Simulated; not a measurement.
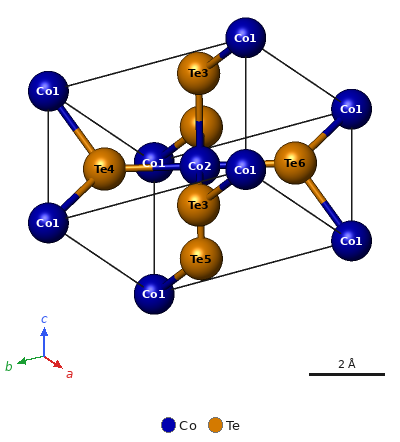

**Figure 1.** The structure (ball-and-stick view of the cell of the calculation, seen at an oblique angle; atoms are numbered from 1 in the order of the input). An atom can appear more than once, as a periodic image. Near neighbours in the periodic cell (some may lie outside the picture): Co has 6 Te at 2.56 to 2.58 Å; Te has 3 Co at 2.56 to 2.58 Å and 1 Te at 2.98 Å.

**CoTe2: single-point calculation (part 1 of 2)**

- system: CoTe2 (Pnnm, 6 atoms in the cell)
- method: DFT HISS, scalar-relativistic, plane waves, PAW

The structure derives from an entry of the Crystallography Open Database. The run did not end well. Figures and captions count atoms from 1; the log counts them from 0 in places.

Output:
```
Warning: output.stress: scf.convergence.dr2_threshold = 1e-7 eV (the SCF's general default) is looser than the 6e-10 eV advised for a printed stress (1e-10 eV for each atom of the cell: 6). What an SCF threshold leaves in a stress goes as its square root, and in the free energy as the threshold itself, and one threshold admits the most on a small cell: of the crystals measured, under no hybrid functional and no lock of the moments, on runs that ended without the residual-converged pass, on stresses that held no estimate of that error, the worst erred by over 100 MPa in a component at 1e-7 eV an atom and by under 5 at 1e-10. Set scf.convergence.dr2_threshold to 6e-10 eV or tighter. The threshold is an SCF's pass mark: one that does not reach it within its budget of iterations ends unconverged, or closes short of it on a stop that the run arms, and scf.convergence.dr2_threshold's page says what that costs each kind of run
Warning: output.stress: scf.exx.energy_threshold = 1e-6 eV is looser than the 6e-8 eV advised for a stress under a hybrid functional (1e-8 eV for each atom of the cell: 6). Every SCF of the exchange loop can meet its threshold on dr2 while the loop round them stops early: no threshold on dr2 bounds what that leaves in the stress. Set scf.exx.energy_threshold to 6e-8 eV or tighter. The threshold is the loop's pass mark: a loop that does not reach it within its budget of cycles ends unconverged, and scf.exx.energy_threshold's page has the law
scf.n_extra_bands = 20 over 49 filled bands (N_el = 98.0): the run solves 69 bands
Engine: dft, aarch64-unknown-linux-gnu
Pseudopotentials: kind: paw
Pseudopotential: Co, paw, valence charge 17, recommended cutoff 420 eV (normal), Co.paw
Pseudopotential: Te, paw, valence charge 16, recommended cutoff 420 eV (normal), Te.paw
Functional definition: HISS
  parameter a = 0.6
  parameter omega_sr = 0.84/bohr
  parameter omega_lr = 0.20/bohr
  exchange = wpbe_x - a*(pbe_x_sr(omega_lr) - pbe_x_sr(omega_sr)) + a*(exact_x_sr(omega_lr) - exact_x_sr(omega_sr))
  correlation = pbe_c
Crystal: 6 atoms, lattice volume = 129.603 Å³
Basis set: ecut = 420 eV, 2545 PW (Γ), exchange–correlation on 72×90×54 points (8 copies of the dense FFT grid, shifted against one another)
Bands: 69, of which v1, the nominal top of the filled ones, is band 49 counted from 1 (48 counted from 0)
Symmetry: 8 space group operations
Space group: Pnnm (ITA 58), of the structure as read, at distance tolerance 5.1e-5 Å
Magnetic group: BNS 58.393 (UNI 491), of the structure as read, at distance tolerance 5.1e-5 Å
k-points: 36 of 96
Non-local potential: Co, projectors of the file, l = 0: 3, l = 1: 2, l = 2: 3, l = 3: 1
Non-local potential: Te, projectors of the file, l = 0: 2, l = 1: 2, l = 2: 2, l = 3: 2
PAW form: soft (Blöchl's): semilocal exchange-correlation on the pseudo side does not see the compensation charge
PAW frozen core: Co, regenerated for the run's functional, and the local potential with it (the file was generated under x = pbe(κ = 0.804, μ = 0.2195149727645171), c = pbe(β = 0.06672455060314922))
PAW frozen core: Te, regenerated for the run's functional, and the local potential with it (the file was generated under x = pbe(κ = 0.804, μ = 0.2195149727645171), c = pbe(β = 0.06672455060314922))
PAW one-centre angular grid: Co, 590 points (default); XC on 96 Gauss nodes
PAW one-centre angular grid: Te, 590 points (default); XC on 64 Gauss nodes
Initial density: superposition of atomic densities (chi_scale 0.1, normalization cell)
Starting moments: Σ|m| = 10 μB on 2 of 6 sites
Initial wavefunctions: pseudopotential atomic-orbital guess
Functional: x = wpbeh, c = pbe(β = 0.06672455060314922), warm-up for x = wpbeh + 0.6 (exact − pbe) at middle range (ω = 1.5873699446856468 to 0.37794522492515403 Å⁻¹), c = pbe(β = 0.06672455060314922)
iter 1 solved again at ethr=2.84e-2 eV; its pass at ethr=1.00e-1 eV (dr2=2.78e1 eV) is discarded
SCF iter   1: F=—  HF=-38157.616698 eV  |F-HF|=—  |Δ(HF+E_count)|=         —  Δρ=2.58e-1 (↑1.27e-1 ↓2.58e-1)  dr2=2.80e1  dr2_m=4.36e1  M=2.083 μB ∫|m|=2.896 μB  β_m=0.30  ethr=2.84e-2  ⟨swp⟩=2.4  Hψ=25581  notcnv=0
preconditioner: auto → Kerker (q_TF=auto, 2.604 Å⁻¹)  [metal: Δε(μ)=0.006 eV  Ē_g=11.719 eV  σ=0.050 eV  W_gap=0.07  n_scr=42 (ndim 8)  ℏωp=21.1 eV  f_vac=0.000  D(μ)=2.13/eV (n_scr^D=10)]
spin=Collinear: Kerker preconditioning applied to the charge; magnetization (m = ρ↑ − ρ↓) channel mixes plain (no charge-response kernel on spin).
iter 2 solved again at ethr=2.79e-3 eV; its pass at ethr=2.84e-2 eV (dr2=2.73e0 eV) is discarded
SCF iter   2: F=—  HF=-38158.370714 eV  |F-HF|=—  |Δ(HF+E_count)|=   7.54e-1  Δρ=1.39e-1 (↑1.39e-1 ↓8.56e-2)  dr2=2.81e0  dr2_m=1.45e1  M=2.676 μB ∫|m|=3.996 μB  β_m=0.30  ethr=2.79e-3  ⟨swp⟩=3.9  Hψ=20519  notcnv=0  defer=21
SCF iter   3: F=—  HF=-38159.172042 eV  |F-HF|=—  |Δ(HF+E_count)|=   8.01e-1  Δρ=1.12e-1 (↑9.05e-2 ↓1.12e-1)  dr2=3.57e0  dr2_m=1.20e1  M=2.036 μB ∫|m|=3.136 μB  β_m=0.30  ethr=2.79e-3  ⟨swp⟩=3.1  Hψ=10774  notcnv=0  defer=6
SCF iter   4: F=—  HF=-38161.577887 eV  |F-HF|=—  |Δ(HF+E_count)|=    2.41e0  Δρ=1.03e-1 (↑1.03e-1 ↓6.22e-2)  dr2=3.57e1  dr2_m=6.27e-1  M=4.042 μB ∫|m|=4.732 μB  β_m=0.30  ethr=2.79e-3  ⟨swp⟩=5.4  Hψ=13503  notcnv=0  defer=16
SCF iter   5: F=—  HF=-38159.534982 eV  |F-HF|=—  |Δ(HF+E_count)|=    2.04e0  Δρ=8.10e-2 (↑5.47e-2 ↓8.10e-2)  dr2=1.15e0  dr2_m=5.45e0  M=2.004 μB ∫|m|=2.968 μB  β_m=0.30  ethr=2.79e-3  ⟨swp⟩=4.7  Hψ=13020  notcnv=0  defer=3
SCF iter   6: F=—  HF=-38159.772191 eV  |F-HF|=—  |Δ(HF+E_count)|=   2.37e-1  Δρ=5.38e-2 (↑5.38e-2 ↓4.18e-2)  dr2=1.93e-1  dr2_m=2.71e0  M=2.000 μB ∫|m|=2.994 μB  β_m=0.30  ethr=1.17e-3  ⟨swp⟩=2.9  Hψ=10633  notcnv=0
SCF iter   7: F=—  HF=-38159.939230 eV  |F-HF|=—  |Δ(HF+E_count)|=   1.67e-1  Δρ=4.60e-2 (↑3.29e-2 ↓4.60e-2)  dr2=1.62e-1  dr2_m=1.85e0  M=2.000 μB ∫|m|=2.713 μB  β_m=0.30  ethr=1.97e-4  ⟨swp⟩=3.1  Hψ=10944  notcnv=0  defer=3
SCF iter   8: F=—  HF=-38160.060604 eV  |F-HF|=—  |Δ(HF+E_count)|=   1.21e-1  Δρ=3.70e-2 (↑2.58e-2 ↓3.70e-2)  dr2=1.48e-1  dr2_m=1.17e0  M=1.978 μB ∫|m|=2.578 μB  β_m=0.30  ethr=1.65e-4  ⟨swp⟩=2.4  Hψ=9520  notcnv=0
SCF iter   9: F=—  HF=-38160.130433 eV  |F-HF|=—  |Δ(HF+E_count)|=   6.98e-2  Δρ=2.85e-2 (↑2.15e-2 ↓2.85e-2)  dr2=6.38e-2  dr2_m=7.43e-1  M=1.960 μB ∫|m|=2.480 μB  β_m=0.30  ethr=1.51e-4  ⟨swp⟩=2.0  Hψ=9252  notcnv=0  defer=2
Mixer restart at iter 9: flushing history
spin-set hold released at iteration 9 (site moments contracting): the magnetisation degrees of freedom join the quasi-Newton model from the next iteration; the mixer history was flushed
SCF iter  10: F=—  HF=-38160.173133 eV  |F-HF|=—  |Δ(HF+E_count)|=   4.27e-2  Δρ=2.05e-2 (↑2.05e-2 ↓1.90e-2)  dr2=2.05e-3  dr2_m=4.62e-1  M=1.952 μB ∫|m|=2.414 μB  β_m=0.65  ethr=6.51e-5  ⟨swp⟩=3.2  Hψ=9996  notcnv=0  defer=9
SCF iter  11: F=—  HF=-38160.559004 eV  |F-HF|=—  |Δ(HF+E_count)|=   3.86e-1  Δρ=5.11e-2 (↑1.21e-2 ↓5.11e-2)  dr2=3.86e0  dr2_m=4.72e-1  M=1.293 μB ∫|m|=1.665 μB  β_m=0.65  ethr=2.09e-6  ⟨swp⟩=5.4  Hψ=16009  notcnv=0
SCF iter  12: F=—  HF=-38160.292433 eV  |F-HF|=—  |Δ(HF+E_count)|=   2.67e-1  Δρ=8.08e-3 (↑8.08e-3 ↓2.81e-3)  dr2=3.27e-2  dr2_m=3.06e-2  M=1.359 μB ∫|m|=1.617 μB  β_m=0.82  ethr=2.09e-6  ⟨swp⟩=5.5  Hψ=16432  notcnv=0
SCF iter  13: F=—  HF=-38160.313578 eV  |F-HF|=—  |Δ(HF+E_count)|=   2.11e-2  Δρ=4.34e-3 (↑4.34e-3 ↓1.31e-3)  dr2=1.52e-2  dr2_m=7.13e-3  M=1.028 μB ∫|m|=1.214 μB  β_m=0.91  ethr=2.09e-6  ⟨swp⟩=4.0  Hψ=12589  notcnv=0
SCF iter  14: F=—  HF=-38160.323625 eV  |F-HF|=—  |Δ(HF+E_count)|=   1.00e-2  Δρ=8.10e-4 (↑6.51e-4 ↓8.10e-4)  dr2=5.24e-4  dr2_m=2.02e-4  M=0.726 μB ∫|m|=0.826 μB  β_m=0.89  ethr=2.09e-6  ⟨swp⟩=4.0  Hψ=12645  notcnv=0
SCF iter  15: F=—  HF=-38160.323709 eV  |F-HF|=—  |Δ(HF+E_count)|=   8.45e-5  Δρ=6.69e-4 (↑4.83e-4 ↓6.69e-4)  dr2=1.15e-3  dr2_m=3.13e-5  M=0.731 μB ∫|m|=0.831 μB  β_m=0.95  ethr=5.35e-7  ⟨swp⟩=3.6  Hψ=9558  notcnv=0
SCF iter  16: F=—  HF=-38160.323761 eV  |F-HF|=—  |Δ(HF+E_count)|=   5.19e-5  Δρ=7.25e-4 (↑3.10e-4 ↓7.25e-4)  dr2=1.00e-3  dr2_m=5.71e-5  M=0.730 μB ∫|m|=0.830 μB  β_m=0.89  ethr=5.35e-7  ⟨swp⟩=2.0  Hψ=8520  notcnv=0
SCF iter  17: F=—  HF=-38160.323701 eV  |F-HF|=—  |Δ(HF+E_count)|=   5.97e-5  Δρ=1.22e-4 (↑7.43e-5 ↓1.22e-4)  dr2=1.94e-6  dr2_m=1.10e-5  M=0.727 μB ∫|m|=0.824 μB  β_m=0.94  ethr=5.35e-7  ⟨swp⟩=2.9  Hψ=8816  notcnv=0
SCF iter  18: F=—  HF=-38160.323710 eV  |F-HF|=—  |Δ(HF+E_count)|=   8.44e-6  Δρ=7.96e-5 (↑6.80e-5 ↓7.96e-5)  dr2=2.33e-5  dr2_m=2.08e-7  M=0.722 μB ∫|m|=0.817 μB  β_m=0.94  ethr=1.98e-9  ⟨swp⟩=4.6  Hψ=14010  notcnv=0
SCF iter  19: F=—  HF=-38160.323709 eV  |F-HF|=—  |Δ(HF+E_count)|=   1.24e-6  Δρ=1.74e-5 (↑1.46e-5 ↓1.74e-5)  dr2=8.16e-7  dr2_m=2.34e-8  M=0.722 μB ∫|m|=0.816 μB  β_m=0.87  ethr=1.98e-9  ⟨swp⟩=3.1  Hψ=9314  notcnv=0
SCF iter  20: F=—  HF=-38160.323708 eV  |F-HF|=—  |Δ(HF+E_count)|=   8.92e-8  Δρ=8.21e-6 (↑3.89e-6 ↓8.21e-6)  dr2=1.30e-7  dr2_m=1.09e-8  M=0.722 μB ∫|m|=0.817 μB  β_m=0.93  ethr=8.33e-10  ⟨swp⟩=3.0  Hψ=9111  notcnv=0
SCF iter  21: F=-38160.323708 eV  HF=-38160.323708 eV  |F-HF|=6.04e-8  |Δ(HF+E_count)|=   8.11e-9  Δρ=5.05e-6 (↑3.06e-6 ↓5.05e-6)  dr2=6.55e-8  dr2_m=1.58e-9  M=0.722 μB ∫|m|=0.817 μB  ethr=1.32e-10  ⟨swp⟩=2.5  Hψ=8641  notcnv=0
SCF 1 converged in 21 iterations: F = -38160.323708 eV  dr2 = 6.55e-8
  greatest PAW one-centre occupation: 1.001 electrons in one spin orbital (limit 2), on the Co atom at site 1 (counted from 0), in its partial waves of l = 1
the exchange loop starts from a state that holds at most 0.1 of the starting moments in size: the semilocal warm-up ended with an absolute magnetisation of 8.1e-1 μB, where they sum to 10 μB in size (2 sites). The loop is not seeded from them.
Initial density: handed on by an earlier stage of this run
Starting moments: Σ|m| = 10 μB on 2 of 6 sites; this step starts from the density that it was given
Initial wavefunctions: those handed on with the density
Functional: x = wpbeh + 0.6 (exact − pbe) at middle range (ω = 1.5873699446856468 to 0.37794522492515403 Å⁻¹), c = pbe(β = 0.06672455060314922)
Exchange kernel: α = 0.0000 at short range, 0.6000 at middle range (ω = 1.5874, 0.3779 Å⁻¹), several ranges, finite q→0 limit: no correction, no radius, q-mesh 4×4×6, nearest image of the exchange supercell L = 21.20 Å, pair-density grid 30×36×24, without the augmentation charges, whose exchange is taken in its separable form by FFT convolution over the k-point mesh (sized by the pseudopotential files, 36×45×27 at the most), smooth part of the exact exchange by density-matrix convolution
Frozen-core exchange: fock
iter 1 solved again at ethr=1.87e-3 eV; its pass at ethr=1.00e-1 eV (dr2=1.84e0 eV) is discarded
```

Timing: the HISS single point behind this (6 atoms in its input) was stopped at its time limit after 7.8 min of wall time on 4 threads of Arm Neoverse V1, with a peak memory of 6.4 GiB. The command was `dft run input.yaml --threads 4 --pin off --max-ram 8192MiB --backend cpu --events-out ev --progress --plain --runs-dir out`. The host was shared, so the time is rough. The program was a development build.
